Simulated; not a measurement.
# Mending a single-point calculation on InSe

System: InSe (8 atoms in the cell).
Method of the first run: DFT, LDA, plane waves, PAW, no spin polarisation.

The structure derives from a Materials Project entry. Some settings of this run were made unusual or wrong on purpose. Text and figures count atoms from 1; the logs count them from 0 in places.

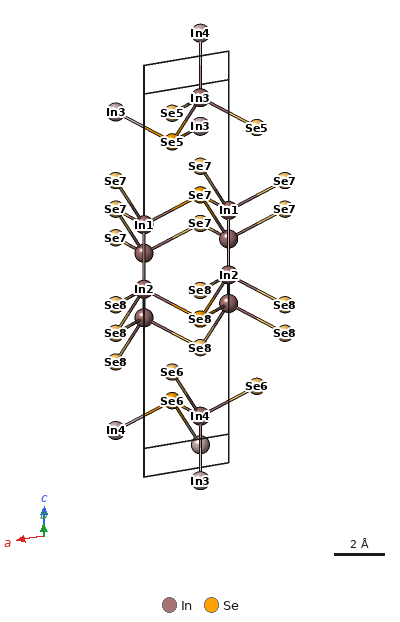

**Figure 1.** The structure as given in the input (ball-and-stick view of the cell of the calculation, seen at an oblique angle; neighbours outside the cell are drawn fainter; atoms are numbered from 1 in the order of the input). An atom can appear more than once, as a periodic image. Near neighbours in the periodic cell (some may lie outside the picture): In has 1 In at 2.74 Å and 3 Se at 2.62 Å; Se has 3 In at 2.62 Å.

### The input, the first run
```yaml
crystal:
  lattice:
    - [3.9721411183, 0.0, 0.0]
    - [-1.9860705592, 3.4399751159, 0.0]
    - [0.0, 0.0, 16.2786284895]
  atoms:
    - { symbol: In, position: [0.0, 0.0, 0.584216083] }
    - { symbol: In, position: [0.0, 0.0, 0.415783917] }
    - { symbol: In, position: [0.3333333333, 0.6666666667, 0.9157800908] }
    - { symbol: In, position: [0.3333333333, 0.6666666667, 0.0842199092] }
    - { symbol: Se, position: [0.6666666667, 0.3333333333, 0.8378455367] }
    - { symbol: Se, position: [0.6666666667, 0.3333333333, 0.1621544633] }
    - { symbol: Se, position: [0.3333333333, 0.6666666667, 0.6620826112] }
    - { symbol: Se, position: [0.3333333333, 0.6666666667, 0.3379173888] }
basis:
  ecutwfc: 30
kpoints:
  mp_grid: { grid: [12, 12, 2] }
hamiltonian:
  xc: lda
scf:
  occupations: { method: gaussian, width: 0.03 }
  max_iter: 80
output:
  forces: true
  eigenvalues: true
  stress: true
```

Launched with:
```bash
dft run input.yaml --threads 2 --pin off --max-ram 5120MiB --backend cpu --events-out ev --progress --plain --runs-dir out
```

Hardware: 2 threads of Intel Xeon (Granite Rapids), 32 GiB of memory available, shared host.

### Output, shortened to warnings, some set-up lines, iterations and results (the first run)
```
Warning: basis.ecutwfc = 30 eV is below the records' recommended 420 eV, and the density's cutoff is lower with it unless basis.ecutrho_ratio is high enough to keep the records' density cutoff: compare with a run at a higher cutoff
Basis set: ecut = 30 eV, 81 PW (Γ)
Symmetry: 12 space group operations
k-points: 38 of 288 (time reversal used)
Initial density: superposition of atomic densities (neutral atoms: chi_scale 0, normalization atom), corrected by the library's trained network
[...]
SCF iter   1: F=—  HF=-39670.712605 eV  |F-HF|=—  |Δ(HF+E_count)|=         —  Δρ=1.70e0  dr2=6.76e3  ethr=1.77e-3  ⟨swp⟩=1.0  Hψ=3146  notcnv=0
SCF iter   2: F=—  HF=-33007.222281 eV  |F-HF|=—  |Δ(HF+E_count)|=    6.66e3  Δρ=1.75e-1  dr2=1.36e2  ethr=1.77e-3  ⟨swp⟩=4.4  Hψ=12545  notcnv=0  defer=66
SCF iter   3: F=—  HF=-32919.764079 eV  |F-HF|=—  |Δ(HF+E_count)|=    8.75e1  Δρ=3.53e-2  dr2=8.95e0  ethr=1.77e-3  ⟨swp⟩=2.9  Hψ=4750  notcnv=0  defer=84
SCF iter   4: F=—  HF=-32916.104422 eV  |F-HF|=—  |Δ(HF+E_count)|=    3.66e0  Δρ=1.03e-2  dr2=1.38e0  ethr=1.77e-3  ⟨swp⟩=2.4  Hψ=3843  notcnv=0  defer=74
SCF iter   5: F=—  HF=-32915.746288 eV  |F-HF|=—  |Δ(HF+E_count)|=   3.58e-1  Δρ=1.77e-3  dr2=2.46e-2  ethr=1.19e-3  ⟨swp⟩=1.9  Hψ=3329  notcnv=0  defer=79
SCF iter   6: F=—  HF=-32915.738393 eV  |F-HF|=—  |Δ(HF+E_count)|=   7.89e-3  Δρ=3.83e-4  dr2=1.88e-3  ethr=2.12e-5  ⟨swp⟩=2.3  Hψ=3487  notcnv=0  defer=89
SCF iter   7: F=—  HF=-32915.738041 eV  |F-HF|=—  |Δ(HF+E_count)|=   3.53e-4  Δρ=1.09e-4  dr2=5.79e-5  ethr=1.62e-6  ⟨swp⟩=2.1  Hψ=3208  notcnv=0  defer=89
SCF iter   8: F=—  HF=-32915.738015 eV  |F-HF|=—  |Δ(HF+E_count)|=   2.53e-5  Δρ=1.61e-5  dr2=3.68e-6  ethr=4.99e-8  ⟨swp⟩=2.2  Hψ=3606  notcnv=0  defer=105
SCF iter   9: F=—  HF=-32915.738015 eV  |F-HF|=—  |Δ(HF+E_count)|=   7.71e-7  Δρ=3.69e-6  dr2=1.09e-7  ethr=3.17e-9  ⟨swp⟩=2.2  Hψ=3399  notcnv=0  defer=104
SCF iter  10: F=-32915.738015 eV  HF=-32915.738015 eV  |F-HF|=1.78e-8  |Δ(HF+E_count)|=   2.99e-8  Δρ=9.85e-7  dr2=1.99e-8  ethr=8.62e-11  ⟨swp⟩=8.0  Hψ=8406  notcnv=0
SCF 1 converged in 10 iterations: F = -32915.738015 eV  dr2 = 1.99e-8
SCF converged after 10 iterations
Free energy (F): -32915.738015 eV
Harris-Foulkes:  -32915.738015 eV  (|F-HF|=1.78e-8)
Internal energy: -32915.736235 eV  (E = F + TS)
E sigma→0 (E₀):  -32915.737125 eV
Entropy (-TS):   -0.001779 eV (-0.222 meV/atom)
Fermi energy:    31.525907 eV
--- Per-component energies (eV) ---
  E_band       = 391.982123
  E_kinetic    = 1947.927377
  E_local      = -1105.194989  (includes V_loc(G=0)·N_el)
  E_nonlocal   = 803.324004
  E_hartree    = 245.258869
  E_xc         = -1887.868397
  E_vxc        = -1617.329582  (∫ρ·V_xc dr)
  E_paw        = -21984.930089  (= ΣΔE_a)
  E_vpaw       = -152.741904  (= ΣTr[D̂ρ^β])
  E_aug_tail   = 25.480154  (compensation charges beyond the density's cutoff)
  E_ewald      = -10969.740759
  E_core_change = 10.007595  (= ΣΔE_core)
  E_smearing   = -0.001779  (= −TS)
  E_closure    = 0.000000  (closes the sum)
  Σ components = -32915.738015   (vs F -32915.738015, Δ=0.00e0)
--- Forces (eV/Å), atoms counted from 1 ---
  atom   1  In     0.00000000    -0.00000000   -81.87393740
  atom   2  In     0.00000000    -0.00000000    81.87393740
  atom   3  In    -0.00000000    -0.00000000    80.01014942
  atom   4  In     0.00000000    -0.00000000   -80.01014942
  atom   5  Se    -0.00000000    -0.00000000  -119.15822810
  atom   6  Se    -0.00000000    -0.00000000   119.15822810
  atom   7  Se     0.00000000    -0.00000000   119.49852710
  atom   8  Se     0.00000000    -0.00000000  -119.49852710
  max |Σ_I F_I| component: 2.84e-14 eV/Å
--- Stress (GPa, compression-positive) ---
    -1551.797514       0.000000       0.000000
        0.000000   -1551.797514       0.000000
        0.000000       0.000000   -1744.428702
  P = ⅓ Tr σ = -1616.0079 GPa (-16160.079 kbar)
```

What should be changed in this input?

A setting was made wrong on purpose: a cutoff far too low (`basis.ecutwfc`). The plane-wave basis is far from complete, so energies, forces and above all the stress are wrong. The program still converged; that alone doesn't make its numbers results for the intended system. The program warns: the cutoff is below the recommended one.

A run of the same system that converges differs from this input as follows (lines with − go, lines with + come):
```diff
-  ecutwfc: 30
+  ecutwfc: 420
-  max_iter: 80
```

### Output, shortened to warnings, some set-up lines, iterations and results (the second run)
```
Basis set: ecut = 420 eV, 4387 PW (Γ)
Symmetry: 12 space group operations
k-points: 38 of 288 (time reversal used)
Initial density: superposition of atomic densities (neutral atoms: chi_scale 0, normalization atom), corrected by the library's trained network
[...]
SCF iter   1: F=—  HF=-43365.534989 eV  |F-HF|=—  |Δ(HF+E_count)|=         —  Δρ=6.94e-3  dr2=1.17e-1  ethr=1.77e-3  ⟨swp⟩=6.2  Hψ=10589  notcnv=0  defer=5
SCF iter   2: F=—  HF=-43365.506079 eV  |F-HF|=—  |Δ(HF+E_count)|=   2.89e-2  Δρ=2.90e-3  dr2=1.03e-2  ethr=1.00e-4  ⟨swp⟩=3.5  Hψ=4742  notcnv=0  defer=281
SCF iter   3: F=—  HF=-43365.503847 eV  |F-HF|=—  |Δ(HF+E_count)|=   2.23e-3  Δρ=9.51e-4  dr2=1.53e-3  ethr=8.84e-6  ⟨swp⟩=2.0  Hψ=3139  notcnv=0  defer=167
SCF iter   4: F=—  HF=-43365.503655 eV  |F-HF|=—  |Δ(HF+E_count)|=   1.92e-4  Δρ=2.37e-4  dr2=1.14e-4  ethr=1.32e-6  ⟨swp⟩=2.0  Hψ=2891  notcnv=0  defer=167
SCF iter   5: F=—  HF=-43365.503658 eV  |F-HF|=—  |Δ(HF+E_count)|=   2.44e-6  Δρ=4.75e-5  dr2=5.35e-6  ethr=9.82e-8  ⟨swp⟩=2.9  Hψ=4457  notcnv=0  defer=167
SCF iter   6: F=—  HF=-43365.503686 eV  |F-HF|=—  |Δ(HF+E_count)|=   2.83e-5  Δρ=1.21e-5  dr2=7.93e-7  ethr=4.61e-9  ⟨swp⟩=2.0  Hψ=4431  notcnv=0  defer=167
SCF iter   7: F=—  HF=-43365.503686 eV  |F-HF|=—  |Δ(HF+E_count)|=   1.36e-7  Δρ=4.70e-6  dr2=1.17e-7  ethr=6.83e-10  ⟨swp⟩=2.0  Hψ=4431  notcnv=0  defer=167
SCF iter   8: F=-43365.503686 eV  HF=-43365.503686 eV  |F-HF|=9.09e-9  |Δ(HF+E_count)|=   1.11e-8  Δρ=1.80e-6  dr2=1.57e-8  ethr=8.62e-11  ⟨swp⟩=9.0  Hψ=10076  notcnv=0
SCF 1 converged in 8 iterations: F = -43365.503686 eV  dr2 = 1.57e-8
SCF converged after 8 iterations
Free energy (F): -43365.503686 eV
Harris-Foulkes:  -43365.503686 eV  (|F-HF|=9.09e-9)
Internal energy: -43365.503686 eV  (E = F + TS)
E sigma→0 (E₀):  -43365.503686 eV
Fermi energy:    7.805533 eV
--- Per-component energies (eV) ---
  E_band       = -1800.934276
  E_kinetic    = 1453.657047
  E_local      = -15469.720854  (includes V_loc(G=0)·N_el)
  E_nonlocal   = -875.662968
  E_hartree    = 7125.050238
  E_xc         = -1268.842565
  E_vxc        = -798.812935  (∫ρ·V_xc dr)
  E_paw        = -23370.249122  (= ΣΔE_a)
  E_vpaw       = -360.499977  (= ΣTr[D̂ρ^β])
  E_aug_tail   = -0.002298  (compensation charges beyond the density's cutoff)
  E_ewald      = -10969.740759
  E_core_change = 10.007595  (= ΣΔE_core)
  E_smearing   = -0.000000  (= −TS)
  E_closure    = 0.000000  (closes the sum)
  Σ components = -43365.503686   (vs F -43365.503686, Δ=0.00e0)
--- Forces (eV/Å), atoms counted from 1 ---
  atom   1  In     0.00000000     0.00000000     0.00009221
  atom   2  In     0.00000000     0.00000000    -0.00009221
  atom   3  In    -0.00000000     0.00000000     0.00001894
  atom   4  In     0.00000000     0.00000000    -0.00001894
  atom   5  Se     0.00000000    -0.00000000    -0.00062099
  atom   6  Se     0.00000000    -0.00000000     0.00062099
  atom   7  Se    -0.00000000    -0.00000000     0.00049811
  atom   8  Se     0.00000000    -0.00000000    -0.00049811
  max |Σ_I F_I| component: 2.66e-17 eV/Å
--- Stress (GPa, compression-positive) ---
       -0.003253       0.000000       0.000000
       -0.000000      -0.003253       0.000000
        0.000000       0.000000      -0.013603
  P = ⅓ Tr σ = -0.0067 GPa (-0.067 kbar)
```

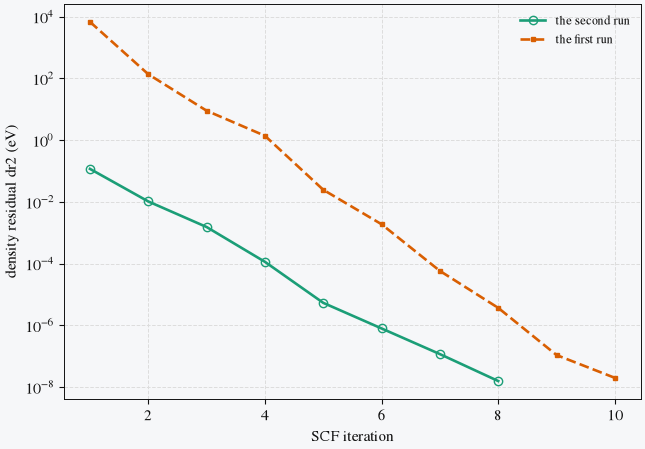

**Figure 2.** Convergence of the two runs: density residual dr2 against the SCF iteration. The second run takes 8 iterations in all, and the first run takes 10.

### The two runs side by side

```tsv
quantity	the first run	the second run
outcome	converged	converged
free energy per atom (eV)	−4114.4673	−5420.6880
gap on the mesh (eV)	0.00	0.19
pressure (GPa)	−1616.01	−0.01
largest force (eV/Å)	119.499	0.001
SCF iterations	10	8
irreducible k-points	38	38
plane waves at Γ	81	4387
wall time (shared host)	1.4 s	11 s
```

The free energy of the second run is 1306220.7 meV per atom lower, which comes mainly from the change of cutoff or grids; a solver setting shouldn't move a converged energy. A gap of 0.19 eV opens on the mesh, where the first run has none. The pressure goes from −1616.01 to −0.01 GPa. The largest force goes from 119.499 to 0.001 eV/Å. More plane waves can only lower the energy of a fixed Hamiltonian, so the higher cutoff gives the lower value. The lower cutoff gives the lower pressure, as an incomplete plane-wave basis does (Pulay stress). The SCF takes 8 iterations against 10. The plane waves at Γ go from 81 to 4387.
